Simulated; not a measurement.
## GaGeTe: an electron-density study

Space group R-3m. The cell comes from a database of computed structures, not from a measurement.

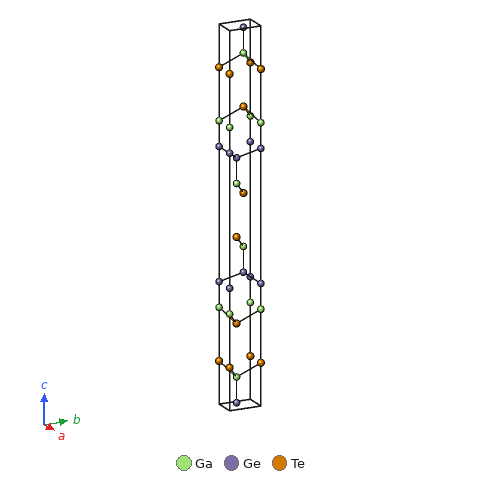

The conventional cell.

```
Ga Ge Te
1.0
     4.07217    0.00000    0.00000
    -2.03608    3.52660    0.00000
     0.00000    0.00000   36.01472
Ga Ge Te
6 6 6
Direct
  0.66667 0.33333 0.58793
  0.33333 0.66667 0.92126
  0.00000 0.00000 0.25459
  0.00000 0.00000 0.74541
  0.66667 0.33333 0.07874
  0.33333 0.66667 0.41207
  0.66667 0.33333 0.65557
  0.33333 0.66667 0.98890
  0.00000 0.00000 0.32224
  0.00000 0.00000 0.67776
  0.66667 0.33333 0.01110
  0.33333 0.66667 0.34443
  0.66667 0.33333 0.44697
  0.33333 0.66667 0.78030
  0.00000 0.00000 0.11363
  0.00000 0.00000 0.88637
  0.66667 0.33333 0.21970
  0.33333 0.66667 0.55303
```

Level of theory: DFT PBE, scalar-relativistic, plane waves, PAW.

Core electrons are frozen (PAW), so the maps are meaningful between the atoms, not at the nuclei.

### 1. Bonding charge

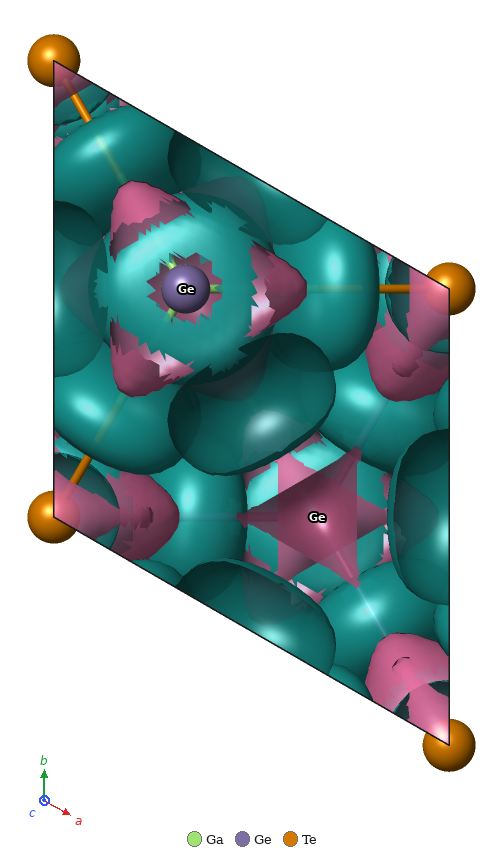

Density of the crystal less the sum of free-atom densities: teal surfaces at +0.03 and pink ones at −0.03 e/Å³, in the conventional cell seen along the c axis (the regions close to the nuclei are left out). Cores are masked to 0.8 Å (Ga), 0.8 Å (Ge) and 0.9 Å (Te).

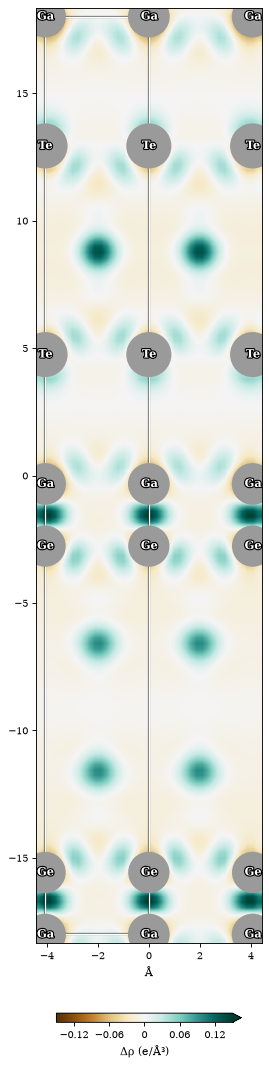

Second picture: a map on the (010) plane of the conventional cell, with grey discs over the atomic cores.

What does the deformation density say about the bonding?

Ga–Ge (2.44 Å): Δρ is +0.15 e/Å³ at the midpoint, where it peaks: a build-up of bond charge.
Ge–Ge (2.48 Å): Δρ is +0.14 e/Å³ at the midpoint, where it peaks: a build-up of bond charge (this contact isn't in the plane drawn).
Ga–Te (2.67 Å): Δρ is +0.1 e/Å³ at the midpoint, where it peaks: a build-up of bond charge (this contact isn't in the plane drawn).
Over the whole cell, outside the masked cores, the largest gain, 0.15 e/Å³, lies 1.2 Å from a gallium nucleus and 1.2 Å from a germanium one, and the largest loss lies at the edge of the masked core of Ga.
In all about 0.23 e an atom is rearranged against the free atoms.
Bader charges: Ga +0.51, Ge −0.06 and Te −0.45 e.

### 2. States by energy

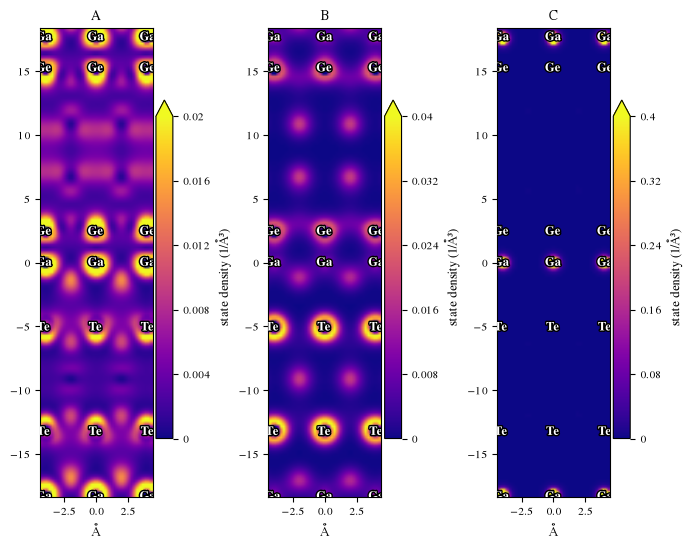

GaGeTe: densities of the states in three energy windows, on the (010) plane of the conventional cell.

Match the panels to the energy ranges (zero at the valence-band maximum): −15.31 to −15.13 eV, −12.6 to −8.4 eV and +0.3 to +0.9 eV.

Panel A: +0.3 to +0.9 eV, the bottom of the conduction band, mainly Te 5p (30 %), Ga 4s (30 %) and Ge 4s (15 %).
Panel B: −12.6 to −8.4 eV, the lower third of the upper valence band, mainly Te 5s (45 %), Ge 4s (25 %) and Ga 4p (15 %).
Panel C: −15.31 to −15.13 eV, a separate group of bands (semicore or deep states), mainly Ga 3d (over 95 %).
The characters are Löwdin shares on a minimal set of atomic orbitals.

### 3. Change of volume

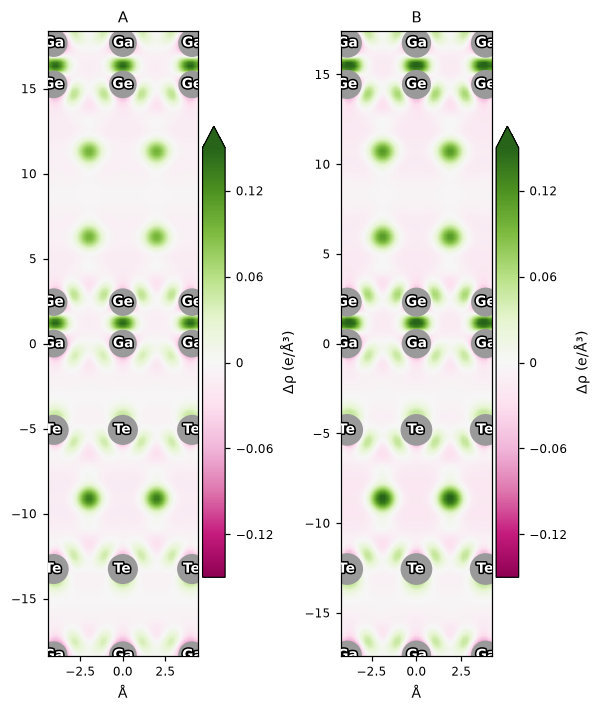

GaGeTe: deformation density on the (100) plane of the conventional cell at two volumes, with the same fractional coordinates and one colour scale. Grey discs cover the cores.

How do the two volumes compare, and how does the bonding charge respond?

A is the larger cell: B has 85 % of the volume of A.
- From A to B, Ga–Ge goes from 2.44 to 2.31 Å, and Δρ at its midpoint from +0.15 to +0.18 e/Å³.
- The pressure is 2 GPa in A and 14 GPa in B.
- Bader charges in A: Ga +0.51, Ge −0.06 and Te −0.45 e; in B: Ga +0.50, Ge −0.06 and Te −0.44 e.
- The rearranged charge is 0.23 e an atom in A and 0.23 e in B.
- The scaled cell isn't relaxed: forces reach 1.6 eV/Å.

### 4. Moving an atom

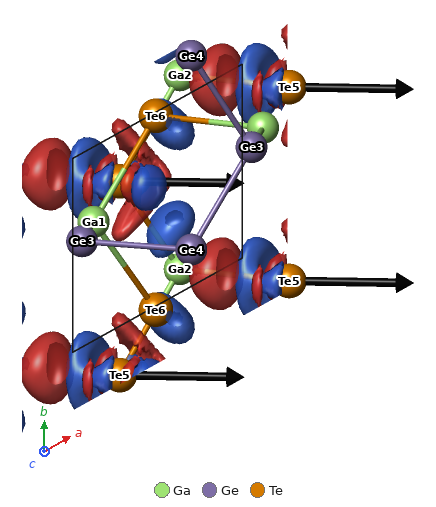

*Te5 was moved by 0.05 Å along [2 −1 0] in the axes of the cell drawn (arrow, not to scale). Change of the density less the rigid motion of the neutral atom's own density: blue surfaces at +0.003 and red ones at −0.003 e/Å³, in the cell of the calculation (origin moved) seen along the c axis.*

How do the electrons respond beyond following the atom?

About 0.03 e is rearranged in the cell. Outside the cores the largest gain lies at the edge of the masked core of Te, and the largest loss, 0.011 e/Å³, lies 1.1 Å from a gallium nucleus and 1.6 Å from a tellurium one.

What restoring force does the calculation give for this move?

The force on it changes by 0.26 eV/Å along the move, against it: a stiffness of about 5.2 eV/Å² for this sublattice shift.

### 5. Putting it together

Charge passes from Ga (Pauling electronegativity 1.81, the largest loss an atom) to Te (2.10, the largest gain), the direction that the scale predicts; the Bader charges fall short of whole formal charges, as they usually do. The two pressures give a mean stiffness −ΔP/Δln V of about 76 GPa over this range, with the atoms held at their fractional positions.

Cost: 4 timed runs behind this (inputs of 6 atoms) took 1.8 to 5.8 min of wall time each, on 2 threads of Arm Neoverse N1. Launch command: `dft run input.yaml --threads 2 --pin off --max-ram 4096MiB --backend cpu --events-out ev --progress --plain --runs-dir out`. The hosts were shared, and the program was a development build.
